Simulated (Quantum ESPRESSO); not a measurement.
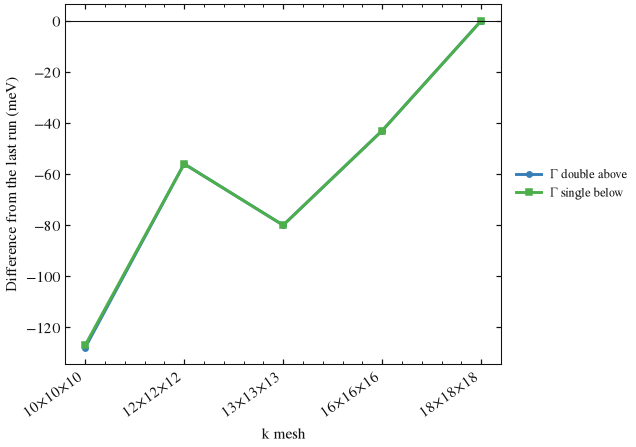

Levels of Br, space group I4/mmm, 1 atom in the primitive cell (a = 2.847 Å, c = 7.155 Å (tetragonal axes)), a metal, as the k mesh is raised at fixed smearing. Each is counted from the Fermi level of its run and named by k point, degeneracy (spin aside) and its side in the last run. Method: PBE, PseudoDojo 0.5 SR PBE stringent, no spin polarisation, no spin-orbit coupling, 1034 eV cutoff, Fermi-Dirac smearing of 0.1 eV (Quantum ESPRESSO 7.5).

Question: How do these levels converge with the mesh?

Answer: They move together: their mean lies up to 127 meV from that of the last run, and each level follows the mean within 1 meV. So it is mostly the Fermi level that moves: it is fixed by counting states on the mesh. The last step, from 16×16×16 to 18×18×18, still moves them by up to 43 meV.

| k mesh | Γ double above (eV) | Γ single below (eV) |
| --- | --- | --- |
| 10×10×10 | 0.895 | −2.332 |
| 12×12×12 | 0.967 | −2.261 |
| 13×13×13 | 0.943 | −2.285 |
| 16×16×16 | 0.980 | −2.248 |
| 18×18×18 | 1.023 | −2.205 |

An odd number of electrons without spin polarisation forces a metal.

Cost: 5 timed runs behind this (PBE single point) took 64 s to 5.1 min of wall time each (median 2 min), on one thread of Arm Neoverse V2. Launch command: `OMP_NUM_THREADS=1 pw.x -in pw.in > pw.out`. The hosts were shared, so the times are rough.
